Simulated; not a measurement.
**Energy of ZrO₂ along a shift of atoms along one path**

System: ZrO₂ (3 atoms in the cell).
Method: DFT r2SCAN, scalar-relativistic, plane waves, PAW, no spin polarisation.

The 8 runs differ only in the geometry, by a shift of atoms along one path in a fixed cell. The shift s is measured from run 5: O3 moves along the Cartesian direction (0.00, 0.00, 1.00), and Zr1 and O2 with it in fixed proportion. The structure derives from an entry of the Crystallography Open Database.

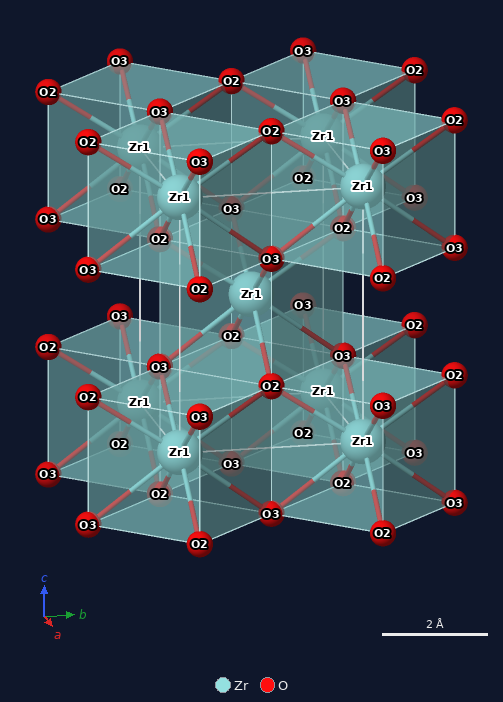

Figure 1. The structure of run 5 (polyhedral view of the cell 2 times as large as that of the calculation, set on its symmetry axes, seen slightly off an axis; polyhedra are completed across the faces of the cell; atoms are numbered from 1 in the order of the input). An atom can appear more than once, as a periodic image.

## Input of run 5
```yaml
crystal:
  lattice:
    - [0.0, 2.535, 2.535]
    - [2.535, 0.0, 2.535]
    - [2.535, 2.535, 0.0]
  atoms:
    - { symbol: Zr, position: [-0.0031133148, -0.0031133148, 0.0031133148] }
    - { symbol: O, position: [0.2588757396, 0.2588757396, 0.2411242604] }
    - { symbol: O, position: [0.7588757396, 0.7588757396, 0.7411242604] }
basis:
  ecutwfc: 500
kpoints:
  mp_grid: { grid: [8, 8, 8] }
hamiltonian:
  xc: r2scan
scf:
  occupations: { method: gaussian, width: 0.05 }
output:
  forces: true
  stress: true
  eigenvalues: true
```

Command:
```bash
dft run input.yaml --threads 2 --pin off --max-ram 5120MiB --backend cpu --events-out ev --progress --plain --runs-dir out
```

Run 6 differs from it as follows:
```diff
-    - { symbol: Zr, position: [-0.0031133148, -0.0031133148, 0.0031133148] }
-    - { symbol: O, position: [0.2588757396, 0.2588757396, 0.2411242604] }
-    - { symbol: O, position: [0.7588757396, 0.7588757396, 0.7411242604] }
+    - { symbol: Zr, position: [-0.005188858, -0.005188858, 0.005188858] }
+    - { symbol: O, position: [0.2647928994, 0.2647928994, 0.2352071006] }
+    - { symbol: O, position: [0.7647928994, 0.7647928994, 0.7352071006] }
```

## Results, with one run withheld

```csv
run,shift s of O3 (Å),"free energy per atom, from the lowest run given (meV)",pressure (GPa),gap on the mesh (eV),force along the path (eV/Å)
1,−0.1650,26.95,5.95,3.85,1.478
2,−0.1050,6.00,3.74,3.90,0.655
3,−0.0300,0.00,3.05,3.92,−0.156
4,−0.0150,1.18,3.19,3.92,−0.316
5,0.0000,3.17,3.42,3.91,−0.481
6,0.0300,?,?,?,?
7,0.0450,14.42,4.66,3.88,−1.038
8,0.0600,20.13,5.26,3.87,−1.250
```

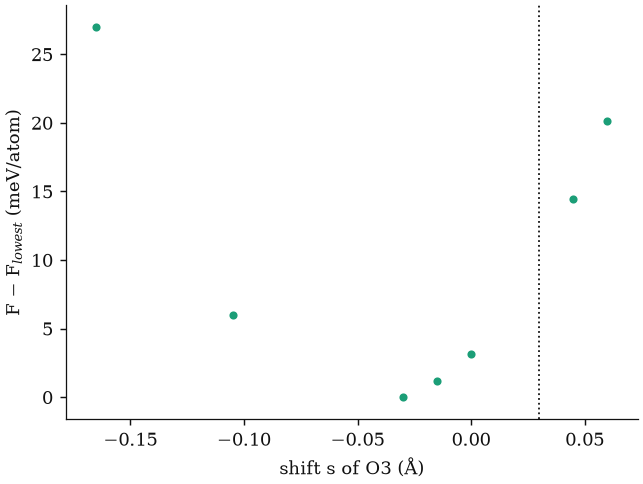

Figure 2. Free energy per atom of the runs given; the dotted line marks run 6.

What should run 6 give?

A cubic polynomial in the coordinate, fitted to the 7 runs given, misses them by at most 0.18 meV per atom. With x = s + 0.0300, it reads F = −0.16687 + 59.026 x + 1868.9 x² − 405.98 x³ (meV per atom). At run 6 it gives 10.02 meV per atom, and the run itself gives 9.73. The slope of the fit gives a force −dF/ds of −0.837 eV/Å along the path (summed over the atoms that move), and the printed forces give −0.840 eV/Å. The fit has its minimum at s = −0.0457 Å. The gap on the mesh lies between 3.85 eV (run 1) and 3.92 eV (run 3); run 6 has 3.89 eV. These are gaps of this functional on this mesh, which can miss the band edges; they aren't the measured gap.

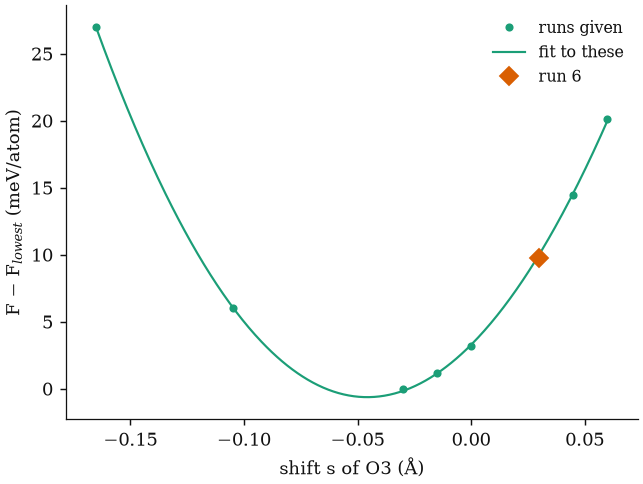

Figure 3. The fit and the withheld run.

## Output, shortened to warnings, some set-up lines, iterations and results (run 6)
```
Basis set: ecut = 500 eV, 869 PW (Γ), exchange–correlation on 108×108×108 points (64 copies of the dense FFT grid, shifted against one another)
Symmetry: 8 space group operations
k-points: 59 of 512 (time reversal used)
Initial density: superposition of atomic densities (neutral atoms: chi_scale 0, normalization atom), corrected by the library's trained network
[...]
SCF iter   1: F=—  HF=-5337.956356 eV  |F-HF|=—  |Δ(HF+E_count)|=         —  Δρ=1.61e-2  dr2=1.02e-1  dr2_τ=2.00e-1  ethr=1.77e-3  ⟨swp⟩=6.0  Hψ=4768  notcnv=0
SCF iter   2: F=—  HF=-5338.030953 eV  |F-HF|=—  |Δ(HF+E_count)|=   7.46e-2  Δρ=1.18e-2  dr2=2.47e-2  dr2_τ=9.51e-3  ethr=4.26e-4  ⟨swp⟩=2.7  Hψ=2173  notcnv=0
SCF iter   3: F=—  HF=-5338.025247 eV  |F-HF|=—  |Δ(HF+E_count)|=   5.71e-3  Δρ=3.34e-3  dr2=1.56e-3  dr2_τ=2.20e-4  ethr=1.03e-4  ⟨swp⟩=2.0  Hψ=1590  notcnv=0
SCF iter   4: F=—  HF=-5338.025551 eV  |F-HF|=—  |Δ(HF+E_count)|=   3.04e-4  Δρ=7.83e-4  dr2=7.88e-5  dr2_τ=1.94e-5  ethr=6.52e-6  ⟨swp⟩=3.0  Hψ=1714  notcnv=0
SCF iter   5: F=—  HF=-5338.025556 eV  |F-HF|=—  |Δ(HF+E_count)|=   5.50e-6  Δρ=8.80e-5  dr2=5.82e-7  dr2_τ=2.00e-7  ethr=3.28e-7  ⟨swp⟩=2.0  Hψ=1306  notcnv=0
SCF iter   6: F=-5338.025557 eV  HF=-5338.025557 eV  |F-HF|=7.29e-9  |Δ(HF+E_count)|=   1.06e-6  Δρ=1.35e-5  dr2=1.90e-8  dr2_τ=7.32e-9  ethr=4.17e-10  ⟨swp⟩=6.7  Hψ=4620  …
SCF 1 converged in 6 iterations: F = -5338.025557 eV  dr2 = 1.90e-8
SCF converged after 6 iterations
Free energy (F): -5338.025557 eV
Harris-Foulkes:  -5338.025557 eV  (|F-HF|=7.29e-9)
Internal energy: -5338.025557 eV  (E = F + TS)
E sigma→0 (E₀):  -5338.025557 eV
Fermi energy:    14.013206 eV
--- Per-component energies (eV) ---
  E_band       = -76.028764
  E_kinetic    = 690.882604
  E_local      = -1133.631167  (includes V_loc(G=0)·N_el)
  E_nonlocal   = 169.416605
  E_hartree    = 375.673188
  E_xc         = -306.080956
  E_vxc        = -426.938267  (∫ρ·V_xc dr)
  E_paw        = -3289.669639  (= ΣΔE_a)
  E_vpaw       = -152.917183  (= ΣTr[D̂ρ^β])
  E_aug_tail   = 0.002179  (compensation charges beyond the density's cutoff)
  E_vtau       = 25.808954  (kinetic-family band-sum trace: ∫τ·v_τ [+ j·A + Jᵃ·Aᵃ] dr)
  E_ewald      = -1844.389749
  E_core_change = -0.228623  (= ΣΔE_core)
  E_smearing   = -0.000000  (= −TS)
  E_closure    = -0.000000  (closes the sum)
  Σ components = -5338.025557   (vs F -5338.025557, Δ=0.00e0)
--- Forces (eV/Å), atoms counted from 1 ---
  atom   1  Zr    -0.00000000     0.00000000     0.62169904
  atom   2  O      0.00000000    -0.00000000    -0.31085044
  atom   3  O      0.00000000     0.00000000    -0.31085044
  max |Σ_I F_I| component: 1.84e-6 eV/Å
--- Stress (GPa, compression-positive) ---
        4.198464       0.000000       0.000000
        0.000000       4.198464       0.000000
        0.000000       0.000000       4.066188
  P = ⅓ Tr σ = 4.1544 GPa (41.544 kbar)
```

Time and hardware: 8 timed runs behind this (r2SCAN single point; inputs of 3 atoms) needed 4.2 to 4.6 s of wall time each (median 4.3 s), on 2 threads of Arm Neoverse V1. The hosts were shared with other jobs. The program was a development build.
